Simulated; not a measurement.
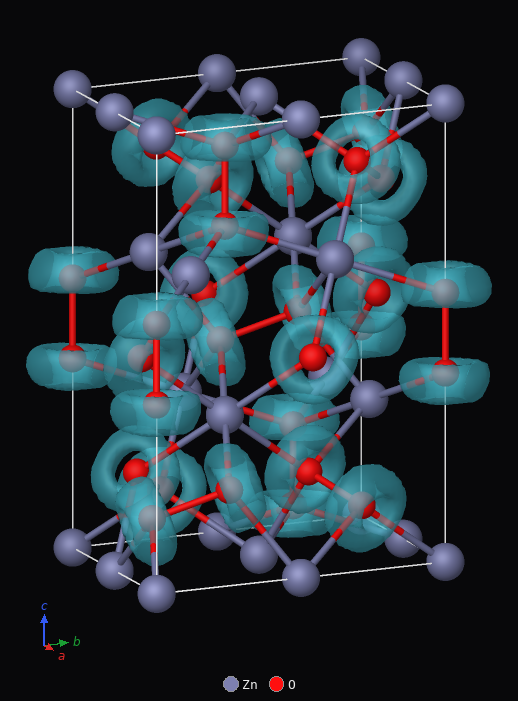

The picture shows: ZnO2. Isosurface of the ELF at 0.8 (cyan), seen slightly off an axis. Core shells and regions of very low density are left out. Sticks mark near contacts.

Space group R-3; a cell that goes back to a database of computed crystals (as listed there, or changed since), not necessarily the ambient phase; not relaxed (largest force 1.6 eV/Å); computed pressure about 13 GPa in this cell.

All numbers below come from an electronic-structure code, DFT PBEsol, scalar-relativistic, plane waves, PAW.

Core electrons are frozen (PAW), and the valence fields are smoothed inside the atomic spheres.

Q: Where are the electrons localised?

A: At this value the surface marks out 24 regions wrapped around O (the valence shell of each), counted in one cell of 36 atoms. Regions shared between cells count once.

Values along some short contacts:
O–O (1.41 Å): the ELF peaks at about 0.75 between the atoms. Zn–O (2.03 Å): the ELF peaks at about 0.90 in the valence shell of O, 0.6 Å from its nucleus, and is about 0.20 at the midpoint: no shared electron pair shows on this line.

The PBEsol single point behind this (12 atoms in its input) needed 7.5 s on 4 threads of Intel Xeon Platinum 8259CL (Skylake/Cascade Lake), with a peak memory of 0.72 GiB. The host was shared, so the time is rough. The program was a development build.
